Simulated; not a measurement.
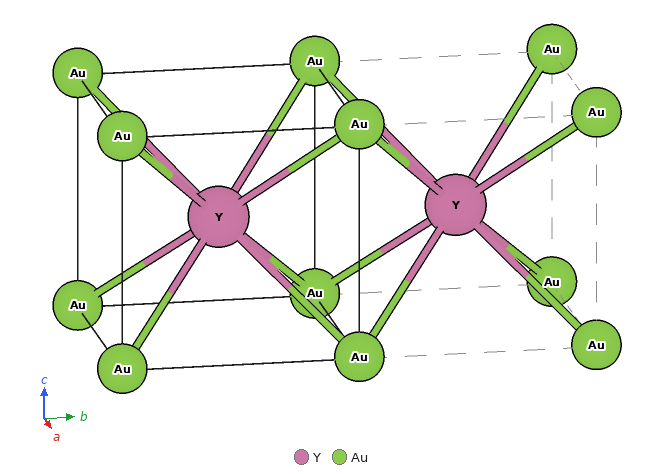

This ball-and-stick model is shown slightly off an axis. A 1×2×1 array of cells is drawn; the unit cell has the solid edges.

What structure is drawn here?

The formula is YAu. Strictly the space group is P4mm (No. 99, within 0.01 Å). It is a distorted form of a primitive cubic structure, space group Pm-3m (No. 221) within 0.25 Å: caesium chloride (CsCl, B2) type. Counting shared atoms by their share gives 1 Y, 1 Au, or 2 atoms. Y bonds to eight Au in a cubic arrangement. Au is coordinated by eight Y in a cubic arrangement. The bonds build a three-dimensional framework.

The structure comes from a structure listed in the Materials Project. The cell was then strained or its atoms displaced on purpose. It was run through an electronic-structure code as a DFT input.

Time and hardware: the run behind this (2 atoms in its input) took 13 s of wall time on one thread (processor not recorded). The program was a development build.
